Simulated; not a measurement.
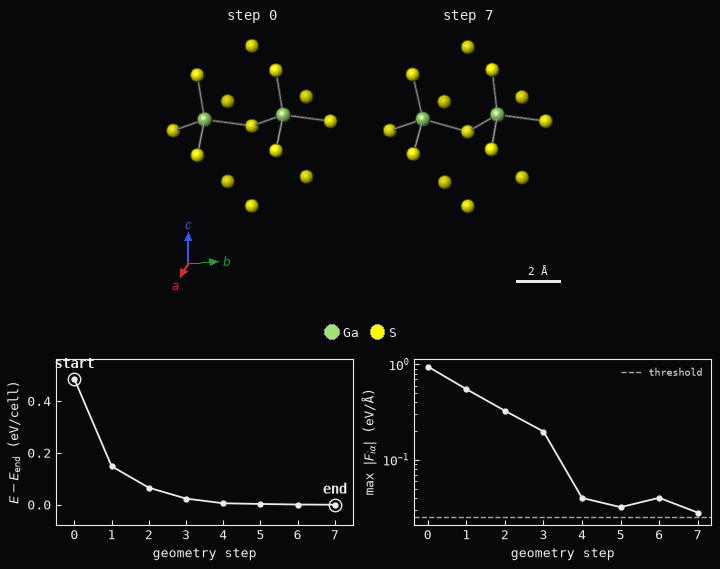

First and last geometry of a relaxation of a defect cell of composition Ga₁₇S₂₇, with the history of the run. A ball-and-stick model of the atoms within 4.2 Å of the atom that moves most (axes of the conventional cell (2 times the calculation's cell) (origin shifted)), seen from a free direction. Lengths and directions refer to the drawn axes.

Case: Ga vacancy (site d), charge +0, atoms relaxed at the host's cell.

Level of theory: DFT PBE, scalar-relativistic, plane waves, PAW. Set-up: plane-wave cutoff 420 eV; k-point mesh 2 × 2 × 2; occupations gaussian; smearing width 0.01 eV; collinear spin; atoms relaxed in a fixed cell; force threshold 0.025 eV/Å; at most 45 steps.

Did the run converge, and what did it change?

The run was cut off at its time limit before it had confirmed the relaxation, so the last structure need not be the relaxed one. After 7 geometry steps the energy has fallen by 0.485 eV per cell of the calculation. The largest force component goes from 0.95 to 0.028 eV/Å. The atom that moves furthest is an S atom (0.28 Å roughly along −c). By element the largest moves are S 0.28 Å, Ga 0.18 Å. The cell doesn't change. Near-neighbour distances that change, for instance: Ga–S 2.350 → 2.258 Å, Ga–S 2.346 → 2.388 Å, Ga–S 2.226 → 2.265 Å, Ga–S 2.350 → 2.366 Å. Among the angles between lasting bonds that change: S–Ga–S 112.8° → 122.8°, S–Ga–S 107.9° → 103.8°, S–Ga–S 110.5° → 106.8°.

| step | E − E(0), meV/atom | largest force component, eV/Å |
| --- | --- | --- |
| 0 | 0.00 | 0.9502 |
| 1 | -7.65 | 0.5509 |
| 2 | -9.53 | 0.3266 |
| 3 | -10.49 | 0.1980 |
| 4 | -10.90 | 0.0398 |
| 5 | -10.96 | 0.0319 |
| 6 | -11.01 | 0.0400 |
| 7 | -11.03 | 0.0280 |

The PBE relaxation behind this (44 atoms in its input) was stopped at its time limit after 16 min of wall time on 4 threads (processor not recorded). Launch command: `dft run input.yaml --threads 4 --pin off --max-ram 6144MiB --backend cpu --events-out ev --progress --plain --runs-dir out`. The program was a development build.
